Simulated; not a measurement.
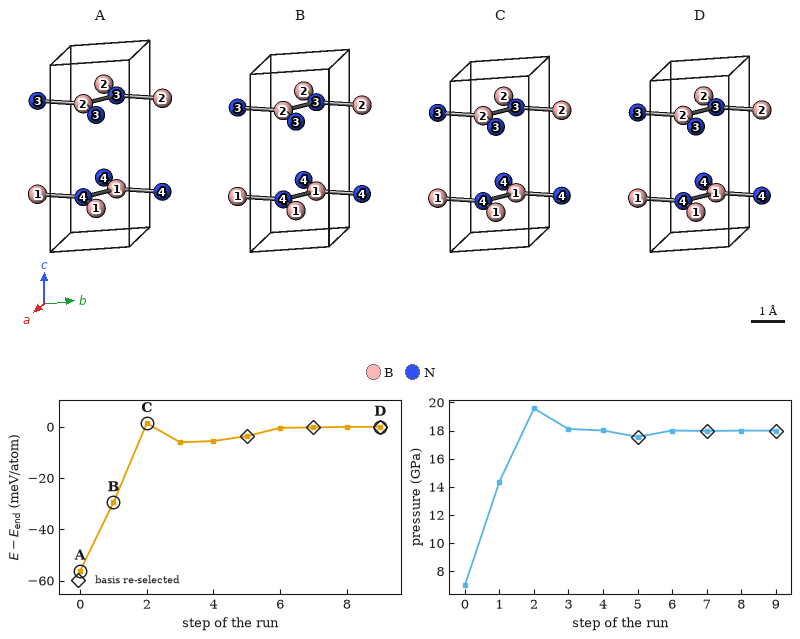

Frames of a relaxation of solid BN (set up in P6_3/mmc), marked on the history of the run. A ball-and-stick model of the cell of the calculation, seen slightly off an axis.

Case: relaxed at 18 GPa.

Level of theory: DFT PBE+D3(BJ), scalar-relativistic, plane waves, PAW.

Input file:
```yaml
crystal:
  lattice:
    - [2.4924178647, 0.0, 0.0]
    - [-1.2462089324, 2.1584971877, 0.0]
    - [0.0, 0.0, 5.8557726575]
  atoms:
    - { symbol: B, position: [0.3333333333, 0.6666666667, 0.25] }
    - { symbol: B, position: [0.6666666667, 0.3333333333, 0.75] }
    - { symbol: "N", position: [0.3333333333, 0.6666666667, 0.75] }
    - { symbol: "N", position: [0.6666666667, 0.3333333333, 0.25] }
basis:
  ecutwfc: 420
kpoints:
  mp_grid: { grid: [12, 12, 4] }
hamiltonian:
  xc: pbe
  dispersion: d3bj
scf:
  occupations: { method: fixed }
output:
  forces: true
  stress: true
  eigenvalues: true
relax:
  adjacent_minimum: "off"
  f_tol: 0.001
  max_steps: 60
  cell: { stress_tol: 0.02, p_target: 18.0 }
```

Command:
```bash
dft run input.yaml --threads 1 --pin off --max-ram 3072MiB --backend cpu --events-out ev --progress --plain --runs-dir out
```

**Describe the path.**

The atoms keep their places relative to the cell (all moves are under 0.005 Å). The volume changes by −9.6 %, with a = b 2.492 → 2.476 Å (−0.7 %), c 5.856 → 5.365 Å (−8.4 %). Near-neighbour distances that change, for instance: B1–N4 1.439 → 1.430 Å. The space group stays P6_3/mmc (No. 194). After 6 accepted moves (9 points after the start) the energy has risen by 56.1 meV per atom. With the target pressure of 18 GPa, the enthalpy E + pV changes by −28.7 meV per atom. All forces vanish by symmetry, so only the cell relaxes. Pressure: 6.99 GPa at the start and 18.00 GPa at the end. The SCF was repeated 3 times at an unchanged geometry on a basis and grid sized afresh for the cell, which shifted the energy by 1.9 meV per atom at most. The run took 13 s on 1 thread of Intel(R) Xeon(R) Platinum 8488C (Sapphire Rapids), on a shared host, peak memory 0.36 GiB. Energy changes below include the shifts from bases selected anew. From step 0 to 1: volume −5.9 %, energy +26.7 meV per atom. From step 1 to 2: volume −4.4 %, energy +30.9 meV per atom. From step 2 to 9: volume +0.4 %, energy −1.4 meV per atom.
